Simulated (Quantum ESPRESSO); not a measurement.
# Single-point calculation of AlNi$_{3}$ (part 3 of 3)

The same run, continued: AlNi$_{3}$ (Fm-3m, 4 atoms in the cell); Kohn-Sham DFT of a periodic cell, LDA, GBRV 1.5 LDA, spin-polarised (Quantum ESPRESSO 7.5); cutoff 612.26 eV, 8×8×8 k-mesh, fermi-dirac of 0.05 eV, collinear spins. The structure derives from a Materials Project entry. The volume is scaled by 1.06.

Geometry of the input (Å; fractional positions):
```
0.0000  2.8568  2.8568
2.8568  0.0000  2.8568
2.8568  2.8568  0.0000
Ni 0.7500  0.7500  0.7500
Ni 0.0000  0.0000  0.0000
Ni 0.2500  0.2500  0.2500
Al 0.5000  0.5000  0.5000
```

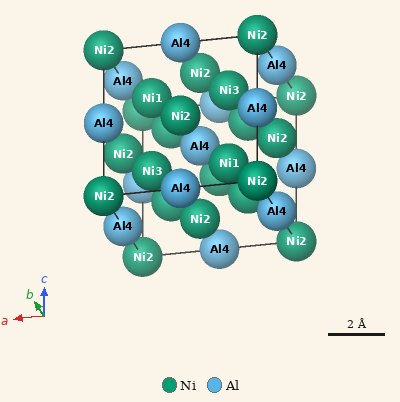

Figure 1. The input geometry (spheres-only view of the cell 4 times as large as that of the calculation, set on its symmetry axes, seen at an oblique angle; atoms are numbered from 1 in the order of the input). An atom can appear more than once, as a periodic image.

### What the program printed, continued
```
   -87.4295 -87.4271 -87.2262 -48.2847 -48.2847 -48.2830 -48.2707 -48.2707
   -48.2669 -48.0579 -48.0517 -48.0517   6.7735   9.6782  11.3751  11.3751
    12.0645  12.1291  12.1291  12.4415  12.4415  13.1904  13.1904  13.2198
    14.1047  14.1047  14.2527  14.2527  14.9077  18.8366  18.8366  19.6605
    19.6605  19.8310  22.2331  25.1026  25.1026  26.2709  30.2218  30.2218
    31.5747  31.8081

          k =-0.3536-0.3536 0.3536 (  1622 PWs)   bands (ev):

   -87.4284 -87.4280 -87.2263 -48.2853 -48.2853 -48.2790 -48.2708 -48.2706
   -48.2706 -48.0583 -48.0512 -48.0512   7.8656   8.4711  11.4201  11.4201
    12.1266  12.1873  12.1873  12.4959  12.4959  13.0590  13.0590  13.0801
    14.0882  14.0882  14.2421  14.2421  14.5450  18.9230  18.9230  19.2337
    19.2337  19.7590  22.2036  26.4282  26.4282  28.6059  28.6828  28.6828
    28.8999  34.4438

          k = 0.1768 0.0000 0.0000 (  1587 PWs)   bands (ev):

   -87.4316 -87.4258 -87.2254 -48.2856 -48.2856 -48.2773 -48.2734 -48.2678
   -48.2678 -48.0564 -48.0536 -48.0536   5.1499  11.0324  11.4778  11.5486
    11.5486  11.6106  12.2871  12.5167  12.5167  13.6555  13.7052  13.7052
    14.1270  14.1630  14.2223  14.2439  18.3731  18.3731  19.2879  19.5340
    20.7364  21.6192  21.6192  22.7906  24.1307  24.1307  24.5963  26.4162
    27.9457  32.2275

          k = 0.2652 0.0884-0.0884 (  1602 PWs)   bands (ev):

   -87.4309 -87.4262 -87.2257 -48.2886 -48.2886 -48.2772 -48.2735 -48.2661
   -48.2646 -48.0580 -48.0527 -48.0523   5.6606  10.7768  11.4386  11.4952
    11.8065  11.8566  12.0508  12.4881  12.5528  13.4327  13.4797  13.5466
    14.0594  14.1719  14.2110  14.2763  16.6300  17.6571  18.6084  19.4897
    20.7556  21.6440  21.9327  23.5708  24.7354  24.8991  27.1942  27.7222
    29.3704  33.4047

          k = 0.3536 0.1768-0.1768 (  1598 PWs)   bands (ev):

   -87.4298 -87.4269 -87.2261 -48.2899 -48.2877 -48.2816 -48.2701 -48.2661
   -48.2648 -48.0584 -48.0522 -48.0512   6.5710  10.1352  11.2088  11.5406
    11.8692  12.0405  12.1738  12.3971  12.6044  13.1670  13.1840  13.4353
    14.0395  14.1688  14.1774  14.2712  15.1868  17.3310  17.8075  19.2134
    21.4227  21.4817  22.3881  23.5058  25.8670  26.6365  29.6179  30.5609
    30.7610  31.1250

          k =-0.2652-0.4419 0.4419 (  1599 PWs)   bands (ev):

   -87.4286 -87.4278 -87.2264 -48.2889 -48.2869 -48.2819 -48.2702 -48.2675
   -48.2661 -48.0579 -48.0521 -48.0507   7.7534   8.8947  11.1845  11.5358
    11.8982  12.1485  12.2588  12.5484  12.6174  13.0057  13.0371  13.2240
    14.0560  14.1365  14.2000  14.2232  14.5589  17.2012  17.4424  19.1973
    20.9305  21.3115  23.3906  24.4919  26.4795  28.0587  28.9266  28.9367
    31.6192  33.3583

          k =-0.1768-0.3536 0.3536 (  1600 PWs)   bands (ev):

   -87.4290 -87.4275 -87.2263 -48.2892 -48.2858 -48.2812 -48.2714 -48.2700
   -48.2638 -48.0575 -48.0521 -48.0513   7.3495   9.3342  11.2457  11.4190
    11.8697  12.1811  12.2269  12.4595  12.6478  13.0306  13.0956  13.2383
    14.0965  14.0978  14.1503  14.3034  14.6954  16.9144  18.0055  19.3880
    20.6035  21.3322  23.4513  24.6745  25.3630  27.1909  29.2100  30.7732
    31.4500  31.7261

          k =-0.0884-0.2652 0.2652 (  1601 PWs)   bands (ev):

   -87.4302 -87.4266 -87.2260 -48.2898 -48.2844 -48.2812 -48.2734 -48.2682
   -48.2629 -48.0574 -48.0525 -48.0522   6.2266  10.4987  11.2740  11.4187
    11.8114  12.0857  12.1273  12.2862  12.5987  13.2085  13.3413  13.4092
    14.0832  14.1493  14.1509  14.3390  15.6332  16.9742  18.9282  19.7731
    20.6123  21.4615  22.7432  22.9150  24.3307  26.7670  28.6247  29.6460
    30.6827  31.5461

          k = 0.0000-0.1768 0.1768 (  1592 PWs)   bands (ev):

   -87.4312 -87.4260 -87.2256 -48.2875 -48.2847 -48.2776 -48.2758 -48.2672
   -48.2654 -48.0565 -48.0537 -48.0530   5.4431  11.0209  11.2144  11.5979
    11.6214  11.8585  12.2386  12.3575  12.5451  13.5262  13.5319  13.5815
    14.1303  14.1630  14.1898  14.3019  17.2960  17.4009  19.9090  20.2940
    20.6981  21.5108  21.6029  21.8533  23.9117  24.9599  26.4882  27.2673
    29.2993  33.0826

          k = 0.3536 0.0000 0.0000 (  1612 PWs)   bands (ev):

   -87.4305 -87.4264 -87.2260 -48.2931 -48.2931 -48.2784 -48.2685 -48.2629
   -48.2629 -48.0607 -48.0511 -48.0511   6.0178  10.4847  11.6726  11.7453
    11.7674  11.8278  11.8278  12.6774  12.6774  13.3641  13.3641  13.5440
    13.8979  14.1526  14.2149  14.2494  16.6710  16.6710  17.2190  19.0040
    19.3579  23.1339  23.1339  25.1603  26.5489  26.5489  26.6489  27.4209
    29.2053  33.3372

          k = 0.4419 0.0884-0.0884 (  1611 PWs)   bands (ev):

   -87.4297 -87.4268 -87.2263 -48.2955 -48.2948 -48.2816 -48.2644 -48.2620
   -48.2617 -48.0618 -48.0504 -48.0499   6.7742  10.1841  11.2581  11.5808
    11.8615  12.0424  12.1138  12.6466  12.8057  13.1230  13.1549  13.5689
    13.8296  14.1522  14.1851  14.2385  15.4318  16.0981  16.2366  19.0011
    20.0046  23.4173  23.4560  25.9959  26.7502  27.6207  28.8471  29.9976
    30.6703  30.7904

          k =-0.1768-0.5303 0.5303 (  1609 PWs)   bands (ev):

   -87.4288 -87.4275 -87.2266 -48.2950 -48.2938 -48.2829 -48.2665 -48.2627
   -48.2606 -48.0600 -48.0514 -48.0495   7.8306   9.5706  10.7569  11.4842
    11.8647  12.1341  12.4305  12.5134  12.8194  12.9255  13.0597  13.4707
    13.9033  14.1036  14.2181  14.2239  14.5848  15.6612  16.0394  18.9775
    21.7983  22.9811  23.3050  25.9989  26.6514  28.1600  29.5422  29.5701
    31.7213  32.2598

          k =-0.0884-0.4419 0.4419 (  1599 PWs)   bands (ev):

   -87.4283 -87.4279 -87.2266 -48.2935 -48.2917 -48.2790 -48.2736 -48.2654
   -48.2589 -48.0567 -48.0536 -48.0501   8.1609   9.3514  10.5789  11.5080
    11.6703  12.1443  12.4595  12.6848  12.7083  12.9110  13.0668  13.2343
    13.9910  14.0030  14.2476  14.3480  14.5473  15.4008  16.5725  19.0784
    22.5817  23.0320  24.0502  24.6172  25.2296  26.7066  30.5372  31.3708
    31.5902  32.4731

          k = 0.0000-0.3536 0.3536 (  1604 PWs)   bands (ev):

   -87.4293 -87.4272 -87.2263 -48.2929 -48.2863 -48.2810 -48.2720 -48.2695
   -48.2595 -48.0564 -48.0533 -48.0513   7.0949  10.2039  10.8464  11.4177
    11.6475  12.1793  12.3173  12.4211  12.6887  13.0505  13.1316  13.3158
    13.9995  14.0960  14.1709  14.3805  15.3074  15.4549  17.5999  19.3366
    22.4091  22.5607  22.8016  23.2159  26.1485  26.6980  28.8617  29.9929
    32.1507  33.1084

          k = 0.5303-0.0000 0.0000 (  1608 PWs)   bands (ev):

   -87.4293 -87.4269 -87.2265 -48.2991 -48.2991 -48.2835 -48.2597 -48.2593
   -48.2593 -48.0648 -48.0487 -48.0487   7.3601   9.9040  11.1959  11.2885
    12.1396  12.1396  12.1543  12.9597  12.9597  13.1430  13.1430  13.5719
    13.6204  14.0841  14.1423  14.2782  15.2300  15.2300  15.2679  18.7387
    19.0346  25.0760  25.0760  26.9780  27.8226  29.3558  29.3558  30.4021
    30.5111  30.5111

          k =-0.0884-0.6187 0.6187 (  1612 PWs)   bands (ev):

   -87.4288 -87.4272 -87.2267 -48.2997 -48.2993 -48.2847 -48.2608 -48.2593
   -48.2572 -48.0644 -48.0489 -48.0483   8.2253   9.5836  10.7619  11.0519
    12.1923  12.3056  12.3089  12.7093  12.8678  13.1726  13.2349  13.6376
    13.6482  14.0218  14.2377  14.2873  14.5336  14.8454  14.8953  18.8353
    19.7144  25.2015  25.4729  26.9126  27.9753  29.0811  29.4541  30.1991
    31.3265  32.1012

          k = 0.0000-0.5303 0.5303 (  1608 PWs)   bands (ev):

   -87.4284 -87.4277 -87.2267 -48.2970 -48.2969 -48.2830 -48.2670 -48.2614
   -48.2568 -48.0607 -48.0511 -48.0488   8.7536   9.6096  10.0055  11.1588
    12.0761  12.1529  12.4694  12.6866  12.7903  13.0158  13.0887  13.3610
    13.8414  13.9682  14.3666  14.3761  14.3781  14.7753  15.4182  18.9076
    21.6134  24.5173  24.9269  25.1238  25.8913  29.1387  30.1912  31.0086
    31.4586  33.0292

          k =-0.7071 0.0000 0.0000 (  1588 PWs)   bands (ev):

   -87.4289 -87.4272 -87.2268 -48.3014 -48.3014 -48.2856 -48.2581 -48.2581
   -48.2560 -48.0664 -48.0478 -48.0478   8.6897   9.1319  10.7824  10.9784
    12.2837  12.2837  12.3894  12.8374  12.8374  13.3623  13.6181  13.6181
    13.7068  13.9840  14.1380  14.3245  14.3623  14.3623  14.6303  18.6618
    18.9641  26.9749  26.9749  27.1674  28.0332  28.0332  29.2568  31.4207
    31.6087  32.0488

          k = 0.3536 0.1768 0.0000 (  1598 PWs)   bands (ev):

   -87.4301 -87.4266 -87.2261 -48.2929 -48.2889 -48.2803 -48.2697 -48.2662
   -48.2617 -48.0591 -48.0517 -48.0514   6.2964  10.4780  11.4319  11.4648
    11.7239  12.0396  12.0843  12.4076  12.6863  13.2012  13.2932  13.4926
    13.9768  14.1376  14.2019  14.3025  16.1126  16.1357  17.5120  20.2622
    20.3966  21.3998  23.1408  24.0264  25.6322  27.0888  27.9264  29.3251
    30.6197  31.0456

          k =-0.2652-0.4419 0.6187 (  1606 PWs)   bands (ev):

   -87.4291 -87.4273 -87.2264 -48.2948 -48.2863 -48.2838 -48.2702 -48.2657
   -48.2605 -48.0583 -48.0525 -48.0503   7.2883   9.8897  10.9409  11.5098
    11.7191  12.2134  12.2949  12.3831  12.7962  12.9999  13.0796  13.3929
    13.9681  14.1322  14.1648  14.3103  14.8883  15.9299  16.6569  20.1410
    20.8877  22.1161  23.4264  24.9975  26.0852  27.2340  29.6382  29.9513
    31.1050  32.4729

          k =-0.1768-0.3536 0.5303 (  1614 PWs)   bands (ev):

   -87.4282 -87.4280 -87.2266 -48.2951 -48.2868 -48.2812 -48.2745 -48.2631
   -48.2614 -48.0569 -48.0537 -48.0498   8.2431   8.9780  10.8342  11.5421
    11.7040  12.2352  12.2790  12.6255  12.7678  12.9307  13.0166  13.2712
    14.0321  14.0751  14.1933  14.2543  14.5031  16.0669  16.1519  20.0945
    20.7021  23.2904  24.1304  24.6928  25.2448  27.7906  29.0225  31.7089
    31.9738  32.1343

          k =-0.1768-0.5303 0.7071 (  1613 PWs)   bands (ev):

   -87.4291 -87.4272 -87.2266 -48.2992 -48.2936 -48.2837 -48.2653 -48.2604
   -48.2588 -48.0620 -48.0505 -48.0489   7.6015   9.9269  10.9160  11.2560
    12.0044  12.1983  12.2590  12.6240  12.8756  13.0393  13.0808  13.5356
    13.7888  14.0994  14.2272  14.2640  14.9698  15.1378  15.4533  19.7756
    19.9351  22.9590  25.2136  26.2545  27.6259  28.4486  29.0121  29.9701
    30.6478  32.3269

          k =-0.0884-0.4419 0.6187 (  1606 PWs)   bands (ev):

   -87.4284 -87.4277 -87.2267 -48.3004 -48.2895 -48.2834 -48.2720 -48.2590
   -48.2578 -48.0592 -48.0528 -48.0485   8.5428   9.5924  10.3562  11.0781
    12.0115  12.2255  12.4234  12.5540  12.7809  12.9522  13.1359  13.3988
    13.9390  14.0395  14.2403  14.2797  14.4936  15.0061  15.1512  19.9204
    21.7414  22.4527  24.3807  25.7527  27.6520  28.2583  29.7126  30.8172
    31.2123  32.6213

          k = 0.0000-0.3536 0.5303 (  1604 PWs)   bands (ev):

   -87.4284 -87.4278 -87.2266 -48.2988 -48.2870 -48.2800 -48.2771 -48.2616
   -48.2577 -48.0560 -48.0553 -48.0491   8.2339   9.8475  10.2358  11.2574
    11.8225  12.2250  12.4457  12.4861  12.9017  12.9279  13.0465  13.2829
    13.9431  14.0642  14.2021  14.4095  14.6070  14.9663  15.7403  20.2045
    22.1474  22.1573  24.0548  25.2964  26.0690  28.1289  29.4063  31.1990
    31.4654  32.9347

          k =-0.7071 0.1768-0.0000 (  1614 PWs)   bands (ev):

   -87.4286 -87.4274 -87.2268 -48.3020 -48.2955 -48.2850 -48.2649 -48.2578
   -48.2563 -48.0632 -48.0501 -48.0478   8.7886   9.3711  10.6917  10.7241
    12.2287  12.3389  12.4029  12.5753  12.7816  13.0142  13.3821  13.5302
    13.8667  14.0061  14.2776  14.2932  14.4851  14.5207  14.6562  19.6204
    19.8158  24.7851  24.8614  27.0987  28.2232  28.9935  29.3841  30.9839
    31.8511  32.0402

          k =-0.7071 0.3536 0.0000 (  1604 PWs)   bands (ev):

   -87.4280 -87.4280 -87.2268 -48.3026 -48.2844 -48.2806 -48.2806 -48.2571
   -48.2570 -48.0562 -48.0562 -48.0479   8.9036  10.0005  10.0005  10.6384
    12.1259  12.3706  12.3706  12.4049  12.8051  12.8051  13.3355  13.3745
    14.1142  14.1142  14.1208  14.1900  14.5761  14.6661  14.6661  21.8277
    21.9470  21.9470  22.1043  27.2402  28.7559  28.7559  29.4297  30.3578
    31.1967  32.0537

     the Fermi energy is    14.6766 ev

!    total energy              =   -1036.34489730 Ry
     estimated scf accuracy    <          2.5E-10 Ry
     smearing contrib. (-TS)   =      -0.00155881 Ry
     internal energy E=F+TS    =   -1036.34333850 Ry

     The total energy is F=E-TS. E is the sum of the following terms:
     one-electron contribution =    -706.25870228 Ry
     hartree contribution      =     384.61066652 Ry
     xc contribution           =    -109.53318982 Ry
     ewald contribution        =    -605.16211291 Ry

     total magnetization       =     0.00 Bohr mag/cell
     absolute magnetization    =     0.00 Bohr mag/cell

     convergence has been achieved in  20 iterations

     Forces acting on atoms (cartesian axes, Ry/au):

     atom    1 type  1   force =     0.00000000    0.00000000   -0.00000000
     atom    2 type  1   force =     0.00000000    0.00000000    0.00000000
     atom    3 type  1   force =    -0.00000000   -0.00000000    0.00000000
     atom    4 type  2   force =    -0.00000000   -0.00000000    0.00000000

     Total force =     0.000000     Total SCF correction =     0.000000

     Computing stress (Cartesian axis) and pressure

          total   stress  (Ry/bohr**3)                   (kbar)     P=     -166.44
  -0.00113146   0.00000000  -0.00000000         -166.44        0.00       -0.00
   0.00000000  -0.00113146  -0.00000000            0.00     -166.44       -0.00
   0.00000000  -0.00000000  -0.00113146            0.00       -0.00     -166.44

=------------------------------------------------------------------------------=
   JOB DONE.
=------------------------------------------------------------------------------=
```

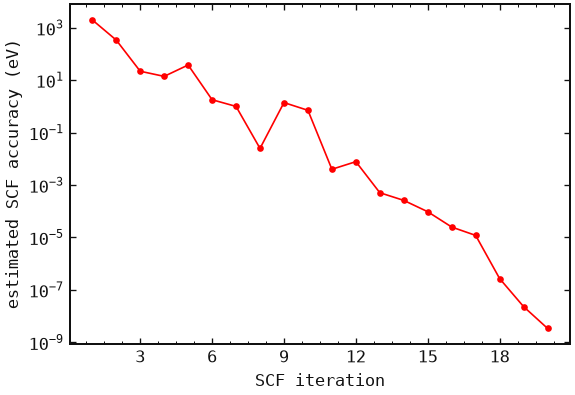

Figure 2. Convergence of the self-consistent field: estimated SCF accuracy against the iteration. The field takes 20 iterations in all.

Run time: the LDA single point behind this (4 atoms in its input) took 97 s of wall time on 2 MPI ranks of Arm Neoverse V1. The command was `OMP_NUM_THREADS=1 mpirun -n 2 pw.x -nk 2 -in pw.in > pw.out`. The host was shared with other jobs, which can slow a run.
